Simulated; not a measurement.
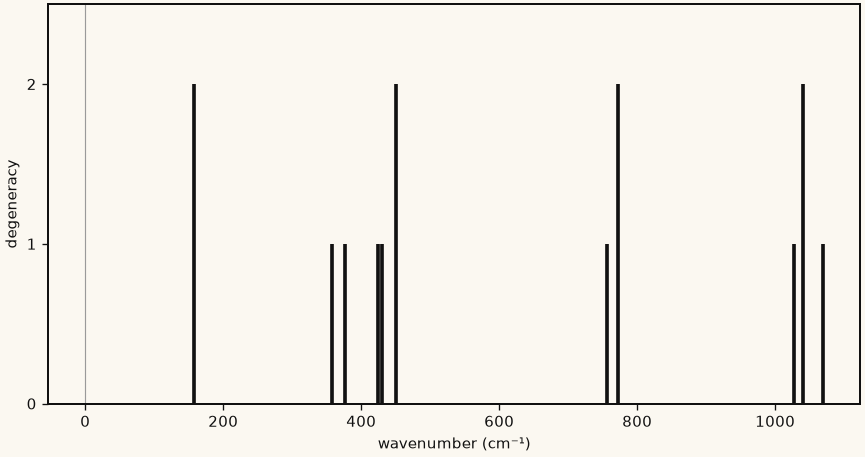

How it was computed, with an electronic-structure code: harmonic phonon frequencies at the zone centre with atoms at rest in the given cell, without the long-range term of polar modes, the three translations left out, imaginary frequencies are negative; plane waves with PAW datasets, Γ-centred k mesh. Level: PBE, no spin polarisation.

wave cutoff 420 eV; k mesh 8×8×8; occupations fixed; pressure 2 GPa; phonon method linear response.

Starting cell:
```
CELL_PARAMETERS angstrom
-2.42898 2.42898 3.66294
2.42898 -2.42898 3.66294
2.42898 2.42898 -3.66294
ATOMIC_POSITIONS crystal
Si 0.00000 0.00000 0.00000
Si 0.75000 0.25000 0.50000
O 0.99290 0.62500 0.86790
O 0.37500 0.24290 0.36790
O 0.75710 0.12500 0.13210
O 0.87500 0.00710 0.63210
```

Caption: Zone-centre optical phonon frequencies (the three acoustic modes are left out) for SiO₂, space group I-42d (No. 122).

No frequency is imaginary, so the structure is stable to these displacements (zone-boundary modes weren't tested here). The highest mode lies at 1069.9 cm⁻¹ (without the field of polar modes). The optical modes lie at 157.9 (×2), 357.8, 376.0, 423.8, 429.5, 450.5 (×2), 755.8, 772.8 (×2), 1026.8, 1040.0 (×2), 1069.9 cm⁻¹.

The PBE phonon run behind this took 3.7 min on 2 threads of Arm Neoverse V2, with a peak memory of 2 GiB. The command was `dft run input.yaml --threads 2 --pin off --max-ram 7168MiB --backend cpu --events-out ev --progress --plain --runs-dir out`. The host was shared, so the time is rough. The program was a development build.
